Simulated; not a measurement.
System: Ga18P18O (cell charge −1, with a compensating background) (cell with a defect).

Input file:

```
crystal:
  lattice:
    - [0.0, -6.7222579915, 6.3938254092]
    - [5.8216461915, 3.3611289958, 6.3938254092]
    - [-5.8216461915, 3.3611289958, 6.3938254092]
  atoms:
    - { symbol: Ga, position: [0.7293538688, 0.3886580479, 0.3958043109] }
    - { symbol: Ga, position: [0.3945517562, 0.3815707805, 0.7234315637] }
    - { symbol: Ga, position: [0.7286443525, 0.7113194027, 0.0518382225] }
    - { symbol: Ga, position: [0.0779854023, 0.4000750898, 0.0605090823] }
    - { symbol: Ga, position: [0.3953074062, 0.7174547882, 0.3867741672] }
    - { symbol: Ga, position: [0.7238516918, 0.045931667, 0.7085335436] }
    - { symbol: Ga, position: [0.0594572402, 0.7166158483, 0.7234560264] }
    - { symbol: Ga, position: [0.3892578351, 0.0507497492, 0.0518802311] }
    - { symbol: Ga, position: [0.0666264525, 0.0514702413, 0.3959236508] }
    - { symbol: Ga, position: [0.7860719615, 0.4345446549, 0.780185293] }
    - { symbol: Ga, position: [0.458304497, 0.4402157938, 0.1092939936] }
    - { symbol: Ga, position: [0.7834401138, 0.7716944405, 0.4424463557] }
    - { symbol: Ga, position: [0.1205912304, 0.4426257394, 0.4450470544] }
    - { symbol: Ga, position: [0.4495979554, 0.7716541371, 0.7765927137] }
    - { symbol: Ga, position: [0.7624542268, 0.0833568098, 0.0818343842], spin: 0.1 }
    - { symbol: Ga, position: [0.1216354476, 0.779785641, 0.1089894461], spin: 0.1 }
    - { symbol: Ga, position: [0.449663901, 0.105462974, 0.4424667802] }
    - { symbol: Ga, position: [0.1136866496, 0.1080010714, 0.7793660745], spin: 0.1 }
    - { symbol: P, position: [0.8558997908, 0.5108213217, 0.5176515657] }
    - { symbol: P, position: [0.5217982075, 0.5075751606, 0.8452470527] }
    - { symbol: P, position: [0.8548705299, 0.8293125192, 0.179727546], spin: 0.1 }
    - { symbol: P, position: [0.1990906504, 0.521203402, 0.1827736118] }
    - { symbol: P, position: [0.5197094674, 0.8417301797, 0.5122198913] }
    - { symbol: P, position: [0.8494157313, 0.1670888429, 0.8291825208], spin: 0.1 }
    - { symbol: P, position: [0.1875905245, 0.8408381387, 0.8462891087], spin: 0.1 }
    - { symbol: P, position: [0.5100806341, 0.1746945243, 0.1782158278] }
    - { symbol: P, position: [0.1888164736, 0.1779549755, 0.5177431743] }
    - { symbol: P, position: [0.5719243158, 0.2323413183, 0.564264289] }
    - { symbol: P, position: [0.2372833376, 0.233983719, 0.9074300356], spin: 0.1 }
    - { symbol: P, position: [0.5784462656, 0.5627443914, 0.2370535859] }
    - { symbol: P, position: [0.9326410632, 0.2538120286, 0.250340821], spin: 0.1 }
    - { symbol: P, position: [0.2438867562, 0.5659696703, 0.5711647693] }
    - { symbol: P, position: [0.5742331556, 0.8963452836, 0.9002743253] }
    - { symbol: P, position: [0.9121741313, 0.5585024171, 0.9044117932] }
    - { symbol: P, position: [0.2419578696, 0.8998396397, 0.2355060622], spin: 0.1 }
    - { symbol: P, position: [0.9102737082, 0.8940145332, 0.5642697921] }
    - { symbol: O, position: [-0.1207106085, 0.200939112, 0.1251209558], spin: 0.1 }
  host:
    lattice:
      - [3.881097461, 0.0, 0.0]
      - [-1.9405487305, 3.3611289958, 0.0]
      - [0.0, 0.0, 6.3938254092]
    atoms:
      - { symbol: Ga, position: [0.6666666667, 0.3333333333, 0.4999503396] }
      - { symbol: Ga, position: [0.3333333333, 0.6666666667, -4.96604e-05] }
      - { symbol: P, position: [0.6666666667, 0.3333333333, 0.8740496604] }
      - { symbol: P, position: [0.3333333333, 0.6666666667, 0.3740496604] }
total_charge: -1
basis:
  ecutwfc: 420
  xc_grid: 2
kpoints:
  mp_grid: { grid: [2, 2, 2], shift: [0.5, 0.5, 0.5] }
hamiltonian:
  xc: pbe
scf:
  occupations: { method: gaussian, width: 0.01 }
output:
  forces: true
  stress: false
  eigenvalues: true
  populations: true
  charged_corrections:
    defect_position: [0.05952381, 0.05952381, 0.05952381]
    epsilon: [[12.175, 0.0, 0.0], [0.0, 12.175, 0.0], [0.0, 0.0, 12.9624]]
  write_density: true
  write_potential: true
  elf: true
  volumetric_format: npy
magnetization:
  spin_polarized: true
relax:
  adjacent_minimum: "off"
  f_tol: 0.025
  max_steps: 45
```

Launched as:

```sh
dft run input.yaml --threads 4 --pin off --max-ram 10240MiB --backend cpu --events-out ev --progress --plain --runs-dir out
```

The fields are those of the run's last geometry, not of the input's.

The program warned that a starting moment wasn't kept; spin-polarised, but the moments vanished.

Method: DFT PBE, scalar-relativistic, plane waves, PAW.

Question: What will maps of the valence pseudo-density and electron localisation function show?

Answer: P–O (1.59 Å): the density is about 1.5 e/Å³ at the midpoint; the ELF peaks at about 0.80 between the atoms (a short, strongly polar bond).
Ga–O (1.86 Å): ρ is about 0.76 e/Å³ halfway; the ELF peaks at about 0.80 in the valence shell of O, 0.6 Å from its nucleus, and is about 0.30 at the midpoint.
Ga–P (2.34 Å): ρ at the midpoint is about 0.58 e/Å³; the ELF peaks at about 0.90 in the valence shell of P, 0.9 Å from its nucleus, and is about 0.75 at the midpoint.
Ga–P (2.35 Å): ρ at the midpoint is about 0.57 e/Å³; the ELF peaks at about 0.95 in the valence shell of P, 0.9 Å from its nucleus, and is about 0.80 at the midpoint.

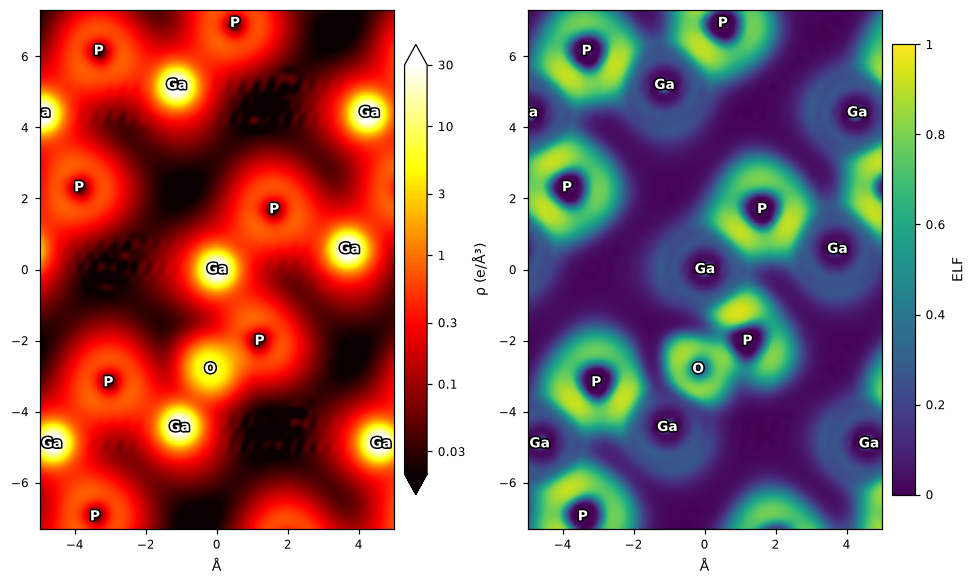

Computed valence pseudo-density and electron localisation function on the (11̄0) plane of the calculation cell, in this order. 

The PBE relaxation behind this (37 atoms in its input) took 3.7 min on 4 threads of Intel Xeon Platinum 8375C (Ice Lake), with a peak memory of 3.3 GiB. The machine was shared, and the program was a development build.
